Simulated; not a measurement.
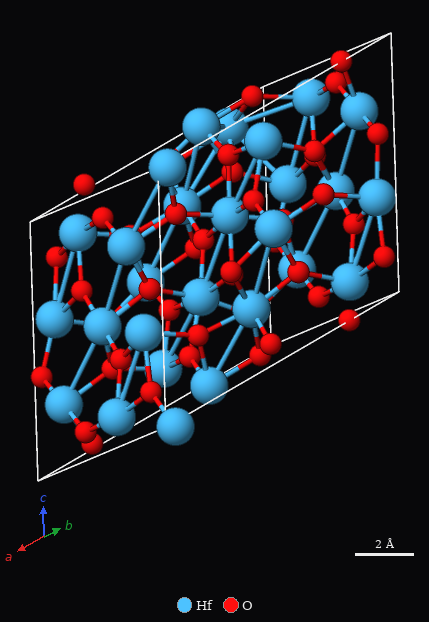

*The input geometry (ball-and-stick view of the cell of the calculation, seen at an oblique angle).*

## Hf17O32 (charge +1): geometry relaxation (part 1 of 4)

Hf17O32 (defect cell, 49 atoms in the cell, total charge +1), computed with DFT PBEsol, scalar-relativistic, plane waves, PAW, spin-polarised.

The structure derives from a Materials Project entry. It belongs to a series of runs on one base structure; here: Hf interstitial, charge +1, atoms relaxed at the host's cell.

## The input
```yaml
crystal:
  lattice:
    - [-4.8301248092, 4.8301248092, 6.4194329052]
    - [4.8301248092, 4.8301248092, -6.4194329052]
    - [-4.8301248092, -4.8301248092, -6.4194329052]
  atoms:
    - { symbol: Hf, position: [0.0243429339, 0.2635212501, 0.2528584597] }
    - { symbol: Hf, position: [-0.0589984399, -0.0329087211, -0.0217811384] }
    - { symbol: Hf, position: [0.4756570661, 0.7285155258, 0.2391783162] }
    - { symbol: Hf, position: [0.5589984399, 0.5372173014, 0.0260897187] }
    - { symbol: Hf, position: [0.4892772078, 0.2435522821, 0.7454845946] }
    - { symbol: Hf, position: [0.5233410866, 0.006087714, 0.5163267494] }
    - { symbol: Hf, position: [0.0107227922, 0.7562073869, 0.7542750743] }
    - { symbol: Hf, position: [-0.0233410866, 0.4929856628, 0.4827466274] }
    - { symbol: Hf, position: [0.4980676875, 0.3795154054, 0.3687926131] }
    - { symbol: Hf, position: [0.5111275827, 0.0989102813, 0.1579087211] }
    - { symbol: Hf, position: [0.0106627904, 0.8721415403, 0.3964844742] }
    - { symbol: Hf, position: [0.0102390354, 0.6422533726, 0.118912286] }
    - { symbol: Hf, position: [0.0019323125, 0.3707249257, 0.8814477179] }
    - { symbol: Hf, position: [-0.0111275827, 0.1467811384, 0.5877826986] }
    - { symbol: Hf, position: [0.4893372096, 0.8858216838, 0.8614787499] }
    - { symbol: Hf, position: [0.4897609646, 0.6086732506, 0.6320143372] }
    - { symbol: O, position: [0.8010118098, 0.5446850337, 0.5240247675] }
    - { symbol: O, position: [0.8107729197, 0.2544196106, 0.2820635395] }
    - { symbol: O, position: [0.3121123645, 0.0115308319, 0.5367526243] }
    - { symbol: O, position: [0.309946849, 0.796889081, 0.2805927723] }
    - { symbol: O, position: [0.3107234531, 0.4826907741, 0.0254286426] }
    - { symbol: O, position: [0.3090386754, 0.3077753536, 0.7686819762], spin: 0.2 }
    - { symbol: O, position: [0.7944899797, 0.0504329622, 0.0264329959] }
    - { symbol: O, position: [0.7952082103, 0.7532454213, 0.7681116606] }
    - { symbol: O, position: [0.4793397338, 0.381326776, 0.5803149663] }
    - { symbol: O, position: [0.5148662393, 0.166962789, 0.3717545787] }
    - { symbol: O, position: [0.0427378685, 0.953032679, 0.6423092259] }
    - { symbol: O, position: [-0.0162963088, 0.638057768, 0.328110919] }
    - { symbol: O, position: [0.0252217925, 0.4255815327, 0.1134691681] }
    - { symbol: O, position: [-0.0390933774, 0.1262633219, 0.8172246464], spin: 0.2 }
    - { symbol: O, position: [0.4760000337, 0.8690570175, 0.0745670378] }
    - { symbol: O, position: [0.5276439289, 0.6813533091, 0.8705803894] }
    - { symbol: O, position: [0.4747782075, 0.5882473757, 0.4003597402] }
    - { symbol: O, position: [0.5390933774, 0.3563180238, 0.1653566992], spin: 0.2 }
    - { symbol: O, position: [0.0239999663, 0.0985670041, 0.3930569838] }
    - { symbol: O, position: [-0.0276439289, 0.8429364605, 0.1537093802] }
    - { symbol: O, position: [0.0206602662, 0.6009752325, 0.9019870423] }
    - { symbol: O, position: [-0.0148662393, 0.3568883394, 0.6520965496] }
    - { symbol: O, position: [0.4572621315, 0.0995713574, 0.9102948105] }
    - { symbol: O, position: [0.5162963088, 0.8444072277, 0.6543540767] }
    - { symbol: O, position: [0.1892765469, 0.2147051895, 0.171967321] }
    - { symbol: O, position: [0.1909613246, 0.9596433008, 0.9987366781], spin: 0.2 }
    - { symbol: O, position: [0.7055100203, 0.7319430162, 0.2559429825] }
    - { symbol: O, position: [0.7047917897, 0.4729034504, 0.958037211] }
    - { symbol: O, position: [0.6989881902, 0.2230129577, 0.743673224] }
    - { symbol: O, position: [0.6892270803, 0.9712906198, 0.4436466909] }
    - { symbol: O, position: [0.1878876355, 0.7246402598, 0.6994184673] }
    - { symbol: O, position: [0.190053151, 0.4706459233, 0.486942232] }
    - { symbol: Hf, position: [0.25, 0.1875, 0.9375], spin: 0.2 }
  host:
    lattice:
      - [4.8301248092, 0.0, 0.0]
      - [0.0, 4.8301248092, 0.0]
      - [0.0, 0.0, 3.2097164526]
    atoms:
      - { symbol: Hf, position: [0.0, 0.0, 0.0] }
      - { symbol: Hf, position: [0.5, 0.5, 0.5] }
      - { symbol: O, position: [0.1949699031, 0.8050300969, 0.5] }
      - { symbol: O, position: [0.3050300969, 0.3050300969, 0.0] }
      - { symbol: O, position: [0.6949699031, 0.6949699031, 0.0] }
      - { symbol: O, position: [0.8050300969, 0.1949699031, 0.5] }
total_charge: 1
basis:
  ecutwfc: 420
  xc_grid: 2
kpoints:
  mp_grid: { grid: [2, 2, 2], shift: [0.5, 0.5, 0.5] }
hamiltonian:
  xc: pbesol
scf:
  occupations: { method: gaussian, width: 0.01 }
output:
  forces: true
  stress: false
  eigenvalues: true
  populations: true
  charged_corrections:
    defect_position: [0.25, 0.1875, 0.9375]
    epsilon: [[27.3137, 0.0, 0.0], [0.0, 27.3137, 0.0], [0.0, 0.0, 31.2391]]
  write_density: true
  write_potential: true
  elf: true
  volumetric_format: npy
magnetization:
  spin_polarized: true
relax:
  adjacent_minimum: "off"
  f_tol: 0.025
  max_steps: 45
```

Launch command:
```bash
dft run input.yaml --threads 4 --pin off --max-ram 10240MiB --backend cpu --events-out ev --progress --plain --runs-dir out
```

## Log
```
Engine: dft, aarch64-unknown-linux-gnu
Pseudopotentials: kind: paw
Pseudopotential: Hf, paw, valence charge 26, recommended cutoff 420 eV (normal), Hf.paw
Pseudopotential: O, paw, valence charge 6, recommended cutoff 420 eV (normal), O.paw
Functional definition: PBEsol
  exchange = pbesol_x
  correlation = pbesol_c
Crystal: 49 atoms, lattice volume = 599.064 Å³
Basis set: ecut = 420 eV, 11689 PW (Γ), exchange–correlation on 128×128×128 points (8 copies of the dense FFT grid, shifted against one another)
Bands: 381, of which v1, the nominal top of the filled ones, is band 317 counted from 1 (316 counted from 0)
Symmetry: 4 space group operations
Space group: I-4 (ITA 82), of the structure as read, at distance tolerance 8.4e-5 Å
Magnetic group: BNS 82.39 (UNI 699), of the structure as read, at distance tolerance 8.4e-5 Å
k-points: 3 of 8 (time reversal used)
Non-local potential: Hf, projectors of the file, l = 0: 3, l = 1: 2, l = 2: 2, l = 3: 3
Non-local potential: O, projectors of the file, l = 0: 2, l = 1: 2, l = 2: 1
PAW form: soft (Blöchl's): semilocal exchange-correlation on the pseudo side does not see the compensation charge
PAW frozen core: Hf, regenerated for the run's functional, and the local potential with it (the file was generated under x = pbe(κ = 0.804, μ = 0.2195149727645171), c = pbe(β = 0.06672455060314922))
PAW frozen core: O, regenerated for the run's functional, and the local potential with it (the file was generated under x = pbe(κ = 0.804, μ = 0.2195149727645171), c = pbe(β = 0.06672455060314922))
PAW one-centre angular grid: Hf, 590 points (default); XC on 64 Gauss nodes
PAW one-centre angular grid: O, 110 points (default); XC on 64 Gauss nodes
Initial density: superposition of atomic densities (chi_scale 0.1, normalization cell, long waves kept (reshape's long-wave potential 0.24 eV rms))
Starting moments: Σ|m| = 1 μB on 5 of 49 sites
Initial wavefunctions: pseudopotential atomic-orbital guess
Functional: x = pbesol(κ = 0.804, μ = 0.12345679012345678), c = pbesol(β = 0.046)
SCF iter   1: F=—  HF=-283227.078264 eV  |F-HF|=—  |Δ(HF+E_count)|=         —  Δρ=5.35e-2 (↑5.35e-2 ↓5.11e-2)  dr2=7.43e1  dr2_m=8.26e-2  M=0.790 μB ∫|m|=0.800 μB  β_m=0.30  ethr=3.10e-3  ⟨swp⟩=6.0  Hψ=6727  notcnv=0  defer=130
Mixer restart at iter 1: flushing history
preconditioner: auto → Kerker (q_TF=auto, 2.753 Å⁻¹)  [metal: Δε(μ)=0.008 eV  Ē_g=18.732 eV  σ=0.010 eV  W_gap=0.39  n_scr=196 (ndim 8)  ℏωp=37.1 eV  f_vac=0.018  D(μ)=37.32/eV (n_scr^D=370)]
spin=Collinear: Kerker preconditioning applied to the charge; magnetization (m = ρ↑ − ρ↓) channel mixes plain (no charge-response kernel on spin).
SCF iter   2: F=—  HF=-283216.501665 eV  |F-HF|=—  |Δ(HF+E_count)|=    1.06e1  Δρ=3.25e-2 (↑3.25e-2 ↓3.15e-2)  dr2=3.50e1  dr2_m=4.96e-2  M=0.610 μB ∫|m|=0.626 μB  β_m=0.49  ethr=3.10e-3  ⟨swp⟩=2.0  Hψ=3970  notcnv=0  defer=350
SCF iter   3: F=—  HF=-283212.888677 eV  |F-HF|=—  |Δ(HF+E_count)|=    3.61e0  Δρ=1.44e-2 (↑1.36e-2 ↓1.44e-2)  dr2=1.15e1  dr2_m=9.80e-3  M=0.500 μB ∫|m|=0.524 μB  β_m=0.60  ethr=3.10e-3  ⟨swp⟩=2.2  Hψ=3634  notcnv=0  defer=349
SCF iter   4: F=—  HF=-283212.268684 eV  |F-HF|=—  |Δ(HF+E_count)|=   6.20e-1  Δρ=6.20e-3 (↑6.20e-3 ↓6.08e-3)  dr2=2.62e0  dr2_m=6.24e-4  M=0.518 μB ∫|m|=0.535 μB  β_m=0.69  ethr=1.82e-3  ⟨swp⟩=2.0  Hψ=4571  notcnv=0  defer=349
SCF iter   5: F=—  HF=-283212.154406 eV  |F-HF|=—  |Δ(HF+E_count)|=   1.14e-1  Δρ=3.25e-3 (↑3.25e-3 ↓3.12e-3)  dr2=7.42e-1  dr2_m=5.51e-4  M=0.669 μB ∫|m|=0.694 μB  β_m=0.80  ethr=4.14e-4  ⟨swp⟩=2.0  Hψ=3970  notcnv=0  defer=350
SCF iter   6: F=—  HF=-283212.153507 eV  |F-HF|=—  |Δ(HF+E_count)|=   8.99e-4  Δρ=2.21e-3 (↑2.21e-3 ↓2.08e-3)  dr2=1.92e-1  dr2_m=4.24e-4  M=0.884 μB ∫|m|=0.922 μB  β_m=0.73  ethr=1.17e-4  ⟨swp⟩=2.5  Hψ=4130  notcnv=0  defer=350
preconditioner: auto → Resta (q_TF=auto, 2.753 Å⁻¹)  ε∞=5.4  [insulator: Δε(μ)=0.010 eV  Ē_g=17.764 eV  σ=0.010 eV  W_gap=0.54  n_scr=196 (ndim 8)  ℏωp=37.1 eV  f_vac=0.060  D(μ)=21.56/eV (n_scr^D=168)  ε∞_Penn≈5.4]
spin=Collinear: Resta preconditioning applied to the charge; magnetization (m = ρ↑ − ρ↓) channel mixes plain (no charge-response kernel on spin).
SCF iter   7: F=—  HF=-283212.097494 eV  |F-HF|=—  |Δ(HF+E_count)|=         —  Δρ=9.95e-4 (↑9.95e-4 ↓9.89e-4)  dr2=3.45e-2  dr2_m=1.87e-4  M=0.950 μB ∫|m|=1.000 μB  β_m=0.73  ethr=3.04e-5  ⟨swp⟩=2.3  Hψ=4128  notcnv=0  defer=350
Mixer restart at iter 7: flushing history
SCF iter   8: F=—  HF=-283212.107092 eV  |F-HF|=—  |Δ(HF+E_count)|=   9.60e-3  Δρ=5.64e-4 (↑5.64e-4 ↓5.12e-4)  dr2=1.24e-2  dr2_m=6.32e-5  M=0.974 μB ∫|m|=1.035 μB  β_m=0.86  ethr=5.44e-6  ⟨swp⟩=2.0  Hψ=4126  notcnv=0  defer=350
SCF iter   9: F=—  HF=-283212.110096 eV  |F-HF|=—  |Δ(HF+E_count)|=   3.00e-3  Δρ=4.25e-4 (↑4.01e-4 ↓4.25e-4)  dr2=4.66e-3  dr2_m=9.26e-6  M=0.985 μB ∫|m|=1.056 μB  β_m=0.75  ethr=1.96e-6  ⟨swp⟩=2.0  Hψ=4126  notcnv=0  defer=350
SCF iter  10: F=—  HF=-283212.108488 eV  |F-HF|=—  |Δ(HF+E_count)|=   1.61e-3  Δρ=1.13e-4 (↑1.13e-4 ↓1.09e-4)  dr2=3.57e-4  dr2_m=1.79e-6  M=0.990 μB ∫|m|=1.068 μB  β_m=0.78  ethr=7.35e-7  ⟨swp⟩=2.3  Hψ=4153  notcnv=0  defer=350
SCF iter  11: F=—  HF=-283212.108750 eV  |F-HF|=—  |Δ(HF+E_count)|=   2.61e-4  Δρ=6.24e-5 (↑6.24e-5 ↓6.20e-5)  dr2=1.17e-4  dr2_m=2.47e-7  M=0.990 μB ∫|m|=1.069 μB  β_m=0.89  ethr=5.64e-8  ⟨swp⟩=2.3  Hψ=4140  notcnv=0  defer=350
SCF iter  12: F=—  HF=-283212.108819 eV  |F-HF|=—  |Δ(HF+E_count)|=   6.94e-5  Δρ=3.52e-5 (↑3.46e-5 ↓3.52e-5)  dr2=3.37e-5  dr2_m=7.99e-9  M=0.990 μB ∫|m|=1.069 μB  β_m=0.86  ethr=1.84e-8  ⟨swp⟩=2.0  Hψ=4089  notcnv=0  defer=350
SCF iter  13: F=-283212.108818 eV  HF=-283212.108831 eV  |F-HF|=1.25e-5  |Δ(HF+E_count)|=   1.18e-5  Δρ=2.22e-5 (↑2.21e-5 ↓2.22e-5)  dr2=1.32e-5  dr2_m=2.13e-8  M=0.990 μB ∫|m|=1.069 μB  ethr=2.47e-9  ⟨swp⟩=16.0  Hψ=23596  notcnv=0
SCF 1 converged in 13 iterations: F = -283212.108818 eV  dr2 = 1.32e-5
  greatest PAW one-centre occupation: 0.999 electrons in one spin orbital (limit 2), on the Hf atom at site 15 (counted from 0), in its partial waves of l = 3
relax step   1: F+E_penalty+E_count = -283212.10881846 eV  Δ(F+E_penalty+E_count) = +0.000e0 eV  max|allowed force component| = 1.562e-1 eV/Å  Δτ_max = 0.0000 Å  (13 SCF iters, dr2 threshold 1.56e-5 eV, accepted)
Initial density: handed on by an earlier stage of this run
Starting moments: Σ|m| = 1 μB on 5 of 49 sites; this step starts from the density that it was given
Initial wavefunctions: those handed on with the density
iter 1 solved again at ethr=3.09e-6 eV; its pass at ethr=3.10e-3 eV (dr2=1.96e-2 eV) is discarded
SCF iter   1: F=—  HF=-283212.129437 eV  |F-HF|=—  |Δ(HF+E_count)|=         —  Δρ=1.19e-3 (↑1.19e-3 ↓1.19e-3)  dr2=1.87e-2  dr2_m=2.54e-5  M=0.994 μB ∫|m|=1.074 μB  β_m=0.65  ethr=3.09e-6  ⟨swp⟩=2.0  Hψ=5674  notcnv=0  defer=346
preconditioner: auto → Resta (q_TF=auto, 2.753 Å⁻¹)  ε∞=5.4  [insulator: Δε(μ)=0.032 eV  Ē_g=17.789 eV  σ=0.010 eV  W_gap=0.97  n_scr=196 (ndim 8)  ℏωp=37.1 eV  f_vac=0.071  D(μ)=2.35/eV (n_scr^D=8)  ε∞_Penn≈5.4]
spin=Collinear: Resta preconditioning applied to the charge; magnetization (m = ρ↑ − ρ↓) channel mixes plain (no charge-response kernel on spin).
SCF iter   2: F=—  HF=-283212.125971 eV  |F-HF|=—  |Δ(HF+E_count)|=   3.47e-3  Δρ=4.27e-4 (↑4.27e-4 ↓4.24e-4)  dr2=1.85e-3  dr2_m=4.32e-6  M=0.993 μB ∫|m|=1.073 μB  β_m=0.56  ethr=2.96e-6  ⟨swp⟩=2.0  Hψ=4121  notcnv=0  defer=346
SCF iter   3: F=—  HF=-283212.125662 eV  |F-HF|=—  |Δ(HF+E_count)|=   3.09e-4  Δρ=1.56e-4 (↑1.55e-4 ↓1.56e-4)  dr2=2.80e-4  dr2_m=6.38e-7  M=0.992 μB ∫|m|=1.073 μB  β_m=0.59  ethr=2.92e-7  ⟨swp⟩=2.0  Hψ=3328  notcnv=0  defer=346
SCF iter   4: F=—  HF=-283212.125650 eV  |F-HF|=—  |Δ(HF+E_count)|=   1.20e-5  Δρ=5.33e-5 (↑5.33e-5 ↓5.26e-5)  dr2=4.57e-5  dr2_m=9.01e-8  M=0.992 μB ∫|m|=1.072 μB  β_m=0.73  ethr=4.42e-8  ⟨swp⟩=2.0  Hψ=3014  notcnv=0  defer=346
SCF iter   5: F=—  HF=-283212.125653 eV  |F-HF|=—  |Δ(HF+E_count)|=   3.16e-6  Δρ=1.58e-5 (↑1.56e-5 ↓1.58e-5)  dr2=5.79e-6  dr2_m=5.20e-9  M=0.992 μB ∫|m|=1.072 μB  β_m=0.69  ethr=7.22e-9  ⟨swp⟩=2.0  Hψ=3681  notcnv=0  defer=346
SCF iter   6: F=—  HF=-283212.125654 eV  |F-HF|=—  |Δ(HF+E_count)|=   4.71e-7  Δρ=6.65e-6 (↑6.65e-6 ↓6.54e-6)  dr2=1.71e-6  dr2_m=1.61e-9  M=0.992 μB ∫|m|=1.072 μB  β_m=0.81  ethr=9.15e-10  ⟨swp⟩=2.0  Hψ=3788  notcnv=0  defer=346
SCF iter   7: F=—  HF=-283212.125655 eV  |F-HF|=—  |Δ(HF+E_count)|=   7.51e-7  Δρ=3.83e-6 (↑3.83e-6 ↓3.72e-6)  dr2=5.26e-7  dr2_m=1.28e-10  M=0.992 μB ∫|m|=1.072 μB  β_m=0.77  ethr=2.70e-10  ⟨swp⟩=2.0  Hψ=3653  notcnv=0  defer=346
SCF iter   8: F=-283212.125654 eV  HF=-283212.125654 eV  |F-HF|=8.10e-8  |Δ(HF+E_count)|=   4.37e-8  Δρ=2.01e-6 (↑2.01e-6 ↓1.99e-6)  dr2=8.74e-8  dr2_m=8.04e-11  M=0.992 μB ∫|m|=1.072 μB  ethr=8.31e-11  ⟨swp⟩=14.0  Hψ=19461  notcnv=0
SCF 2 converged in 8 iterations: F = -283212.125654 eV  dr2 = 8.74e-8
[... from here on the iterations of each SCF are left out, up to the last one ...]
relax step   2: F+E_penalty+E_count = -283212.12565441 eV  Δ(F+E_penalty+E_count) = -1.684e-2 eV  max|allowed force component| = 5.597e-2 eV/Å  Δτ_max = 0.0135 Å  (8 SCF iters, dr2 threshold 1.52e-6 eV, accepted)
[... from here on the SCF iterations and repeated set-up lines of each step are left out, up to the last step ...]
SCF 3 converged in 7 iterations: F = -283212.128892 eV  dr2 = 6.66e-8
relax step   3: F+E_penalty+E_count = -283212.12889240 eV  Δ(F+E_penalty+E_count) = -3.238e-3 eV  max|allowed force component| = 3.114e-2 eV/Å  Δτ_max = 0.0050 Å  (7 SCF iters, accepted)
SCF 4 converged in 9 iterations: F = -283212.130674 eV  dr2 = 6.30e-9
relax step   4: F+E_penalty+E_count = -283212.13067358 eV  Δ(F+E_penalty+E_count) = -1.781e-3 eV  max|allowed force component| = 2.607e-2 eV/Å  Δτ_max = 0.0124 Å  (9 SCF iters, accepted)
SCF iter   1: F=—  HF=-283212.129642 eV  |F-HF|=—  |Δ(HF+E_count)|=         —  Δρ=2.03e-4 (↑2.03e-4 ↓1.99e-4)  dr2=4.82e-4  dr2_m=2.85e-6  M=0.979 μB ∫|m|=1.058 μB  β_m=0.65  ethr=9.40e-7  ⟨swp⟩=2.0  Hψ=4214  notcnv=0  defer=346
preconditioner: auto → Resta (q_TF=auto, 2.753 Å⁻¹)  ε∞=5.4  [insulator: Δε(μ)=0.025 eV  Ē_g=17.790 eV  σ=0.010 eV  W_gap=0.92  n_scr=196 (ndim 8)  ℏωp=37.1 eV  f_vac=0.072  D(μ)=6.22/eV (n_scr^D=26)  ε∞_Penn≈5.4]
spin=Collinear: Resta preconditioning applied to the charge; magnetization (m = ρ↑ − ρ↓) channel mixes plain (no charge-response kernel on spin).
SCF iter   2: F=—  HF=-283212.131042 eV  |F-HF|=—  |Δ(HF+E_count)|=   1.40e-3  Δρ=7.70e-5 (↑7.70e-5 ↓7.57e-5)  dr2=6.42e-5  dr2_m=5.90e-7  M=0.980 μB ∫|m|=1.058 μB  β_m=0.60  ethr=7.62e-8  ⟨swp⟩=2.2  Hψ=4367  notcnv=0  defer=346
SCF iter   3: F=—  HF=-283212.131036 eV  |F-HF|=—  |Δ(HF+E_count)|=   6.21e-6  Δρ=2.60e-5 (↑2.60e-5 ↓2.57e-5)  dr2=1.12e-5  dr2_m=6.14e-8  M=0.980 μB ∫|m|=1.059 μB  β_m=0.62  ethr=1.01e-8  ⟨swp⟩=2.0  Hψ=3723  notcnv=0  defer=346
SCF iter   4: F=—  HF=-283212.131036 eV  |F-HF|=—  |Δ(HF+E_count)|=   2.88e-7  Δρ=9.23e-6 (↑9.23e-6 ↓9.04e-6)  dr2=2.03e-6  dr2_m=7.89e-9  M=0.980 μB ∫|m|=1.059 μB  β_m=0.72  ethr=1.76e-9  ⟨swp⟩=2.0  Hψ=3736  notcnv=0  defer=346
SCF iter   5: F=—  HF=-283212.131036 eV  |F-HF|=—  |Δ(HF+E_count)|=   1.57e-7  Δρ=2.86e-6 (↑2.78e-6 ↓2.86e-6)  dr2=2.60e-7  dr2_m=4.60e-10  M=0.981 μB ∫|m|=1.059 μB  β_m=0.75  ethr=3.21e-10  ⟨swp⟩=2.0  Hψ=3795  notcnv=0  defer=346
SCF iter   6: F=-283212.131036 eV  HF=-283212.131036 eV  |F-HF|=4.83e-8  |Δ(HF+E_count)|=   1.43e-8  Δρ=1.44e-6 (↑1.44e-6 ↓1.39e-6)  dr2=3.77e-8  dr2_m=9.41e-11  M=0.981 μB ∫|m|=1.059 μB  ethr=1.58e-11  ⟨swp⟩=11.3  Hψ=18860  notcnv=0
SCF 5 converged in 6 iterations: F = -283212.131036 eV  dr2 = 3.77e-8
relax step   5: F+E_penalty+E_count = -283212.13103565 eV  Δ(F+E_penalty+E_count) = -3.621e-4 eV  max|allowed force component| = 4.416e-3 eV/Å  Δτ_max = 0.0038 Å  (6 SCF iters, accepted)
```

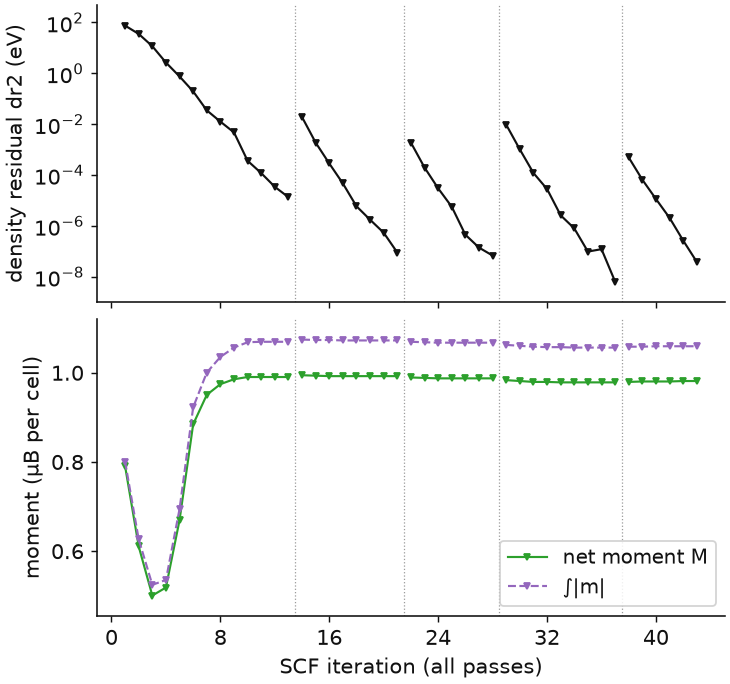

*Convergence of the self-consistent field: density residual dr2 and magnetic moment against the SCF iteration. The dotted lines part the SCF passes of the relaxation: geometry steps, rejected trials and re-solves on a re-selected basis.*

The 5 passes take 6 to 13 iterations each, 43 in all. The net moment goes from 0.8 to 1.0 μB per cell.

The PBEsol relaxation behind this (49 atoms in its input) took 12 min on 4 threads of Arm Neoverse V2, with a peak memory of 4.6 GiB. The machine was shared, so the time is rough. The program was a development build.
